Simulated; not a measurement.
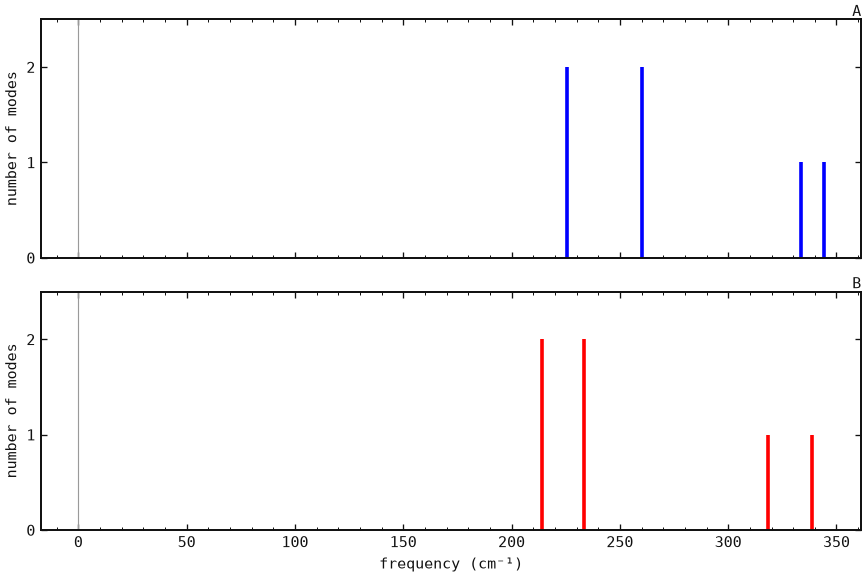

The figure compares two calculations of the zone-centre optical phonon frequencies (the three acoustic modes are left out). The first is for SnS₂, space group P-3m1 (No. 164).

The given structure:
```yaml
crystal:
  lattice:
    - [3.60285, 0.00000, 0.00000]
    - [-1.80143, 3.12016, 0.00000]
    - [0.00000, 0.00000, 5.39504]
  atoms:
    - { symbol: Sn, position: [0.00000, 0.00000, 0.00000] }
    - { symbol: S, position: [0.66667, 0.33333, 0.27173] }
    - { symbol: S, position: [0.33333, 0.66667, 0.72827] }
```

Method: harmonic phonon frequencies at the zone centre with atoms at rest in the given cell, without the long-range term of polar modes, the three translations left out, imaginary frequencies are negative; plane waves with PAW datasets, Γ-centred k mesh. Level: LDA, no spin polarisation.

wave cutoff 420 eV; k mesh 12×12×6; occupations fixed; pressure 3 GPa; phonon method linear response.

In the second, the cell is compressed by 6.6 % in volume, to 18.88 Å³/atom, with shape and atoms relaxed (pressure 8 GPa against 3). The second calculation uses k mesh 12×12×8.

Q: Which of A and B is the second calculation, and what did the change do?

A: A. The highest mode rises from 338.5 to 344.2 cm⁻¹ (+1.7 %) and the lowest optical mode rises from 213.9 to 225.6 cm⁻¹ (+5.5 %). The shift of the highest mode amounts to a Grüneisen parameter of 0.24.

For 20.22 Å³/atom, limits of the calculation: a crossing between the sampled k points may be missed; response not fully shown to be converged on the k mesh.

For 18.88 Å³/atom, limits of the calculation: a crossing between the sampled k points may be missed; response not fully shown to be converged on the k mesh; gap may have closed between mesh points.

Timing: of two timed runs behind this (LDA phonon), the shorter took 4.8 min of wall time and the longer 7 min, on one thread of AMD EPYC 7R43 (Zen 3). Launch command: `dft run input.yaml --threads 1 --pin off --max-ram 3072MiB --backend cpu --events-out ev --progress --plain --runs-dir out`. The hosts were shared, and the program was a development build.
